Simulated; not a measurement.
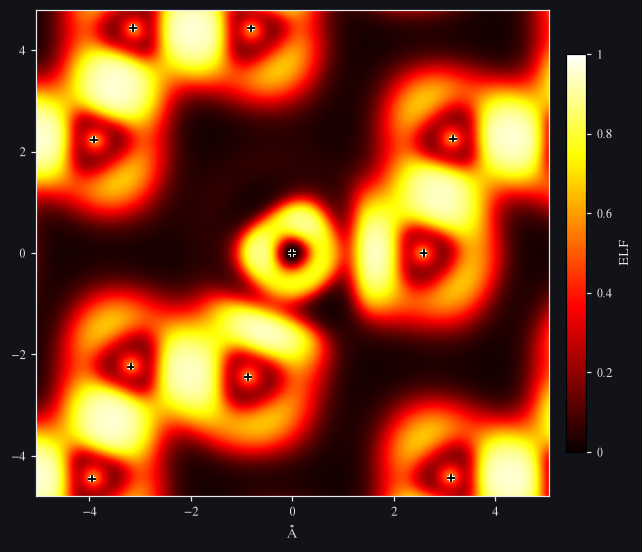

The electron localisation function on a plane through atoms (crosses mark nuclei in the plane).

These are results of DFT PBEsol, scalar-relativistic, plane waves, PAW, not measurements.

Candidates:
A. Zr$_{5}$TiSi$_{6}$O$_{24}$ (cell with a defect), a = 6.62 Å, b = 6.62 Å, c = 10.11 Å, α = 109.09°, β = 109.09°, γ = 90.00°. Computed without spin polarisation.
B. ZrSi$_{31}$ (cell with a defect), a = 9.41 Å, b = 9.41 Å, c = 9.41 Å, α = 109.47°, β = 109.47°, γ = 109.47°. 
C. Zr$_{5}$Si$_{6}$CO$_{24}$ (cell with a defect), a = 6.62 Å, b = 6.62 Å, c = 10.11 Å, α = 109.09°, β = 109.09°, γ = 90.00°. 

Which candidate gave the map?

Candidate B: ZrSi$_{31}$ on the (101̄) plane of the calculation cell, which holds Zr and Si. Si–Si (2.33 Å): the ELF peaks at about 0.95 between the atoms (a covalent bond). Zr–Si (2.59 Å): the ELF peaks at about 0.95 in the valence shell of Si, 0.9 Å from its nucleus, and is about 0.70 at the midpoint.

Cost: 3 timed runs behind this (PBEsol relaxation; inputs of 32 to 36 atoms) took 15 to 24 s of wall time each, on 8 threads of Arm Neoverse V1. The hosts were shared, and the program was a development build.
